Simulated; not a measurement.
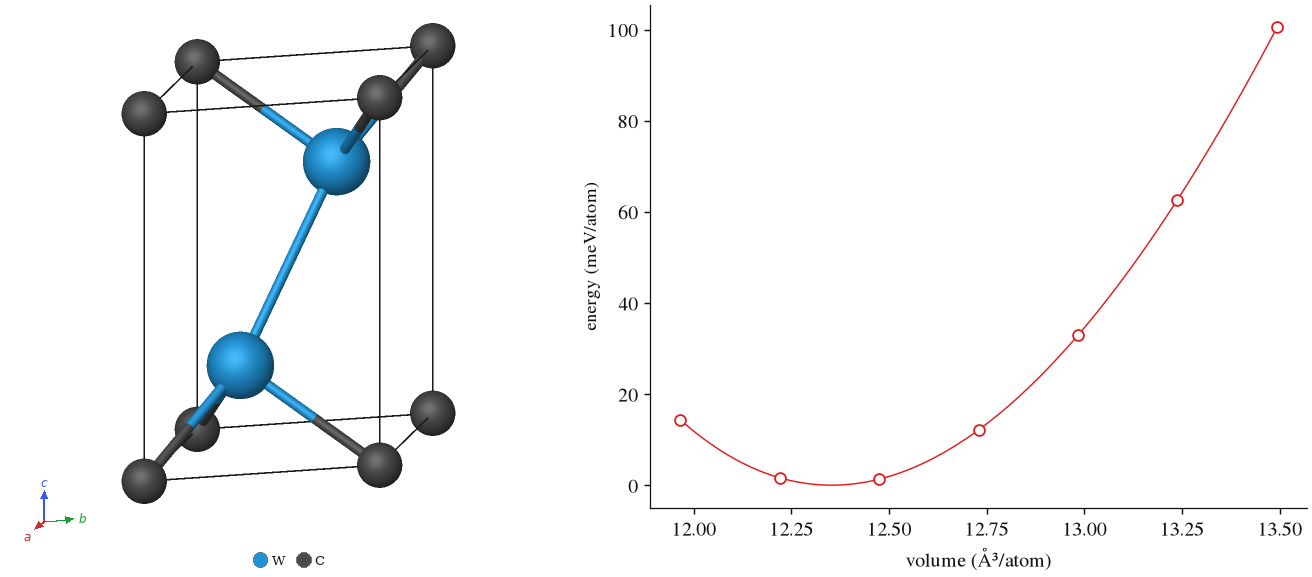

The picture above shows the energy against volume for W₂C, space group P-3m1 (No. 164). The conventional cell is drawn beside the plot.

Cell as given: a = 3.070 Å, b = 3.070 Å, c = 4.678 Å, α = 90.00°, β = 90.00°, γ = 120.00°; 3 atoms.

Computed with an electronic-structure code: plane-wave DFT, no spin polarisation; energies at scaled volumes of the given cell, shape and fractions fixed, counted from the fit's minimum, third-order Birch-Murnaghan fit. Level: PBEsol.

```
       setting        value
        k mesh      10×10×6
   occupations  Fermi–Dirac
smearing width      0.05 eV
    potentials   built-in PAW
   wave cutoff       420 eV
density cutoff      1680 eV
```

This calculation gives: equilibrium volume 12.35 Å³/atom and bulk modulus 358 GPa.

Now the level changes from PBEsol to LDA. What happens?

The equilibrium volume falls from 12.35 to 12.16 Å³/atom (−1.5 %) and the bulk modulus rises from 358 to 372 GPa (+3.9 %).

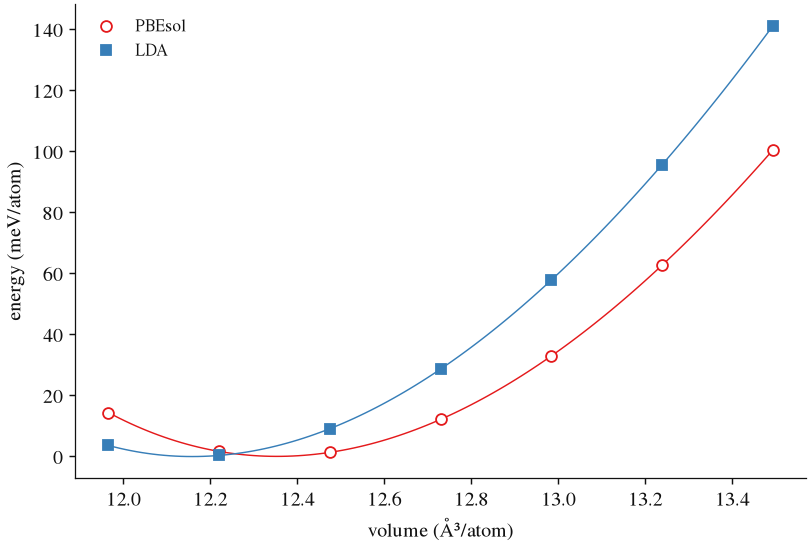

The two results together.

For both, limits of the calculation: shape and atomic fractions are frozen while scaling, which makes layered, chain and framework solids too stiff.

V0 and the bulk modulus come from third-order Birch–Murnaghan fits.

Wall-clock times with 3 atoms in the input: PBEsol single point (7 runs), 2.1 to 3.9 s each; LDA single point (7 runs), 2 to 3.7 s each; PBEsol equation of state, 20 s; LDA equation of state, 20 s. They ran on one thread of Intel Xeon at 2.3 GHz. The times give a sense of scale, and aren't a controlled comparison. The hosts were shared with other jobs. The program was a development build.
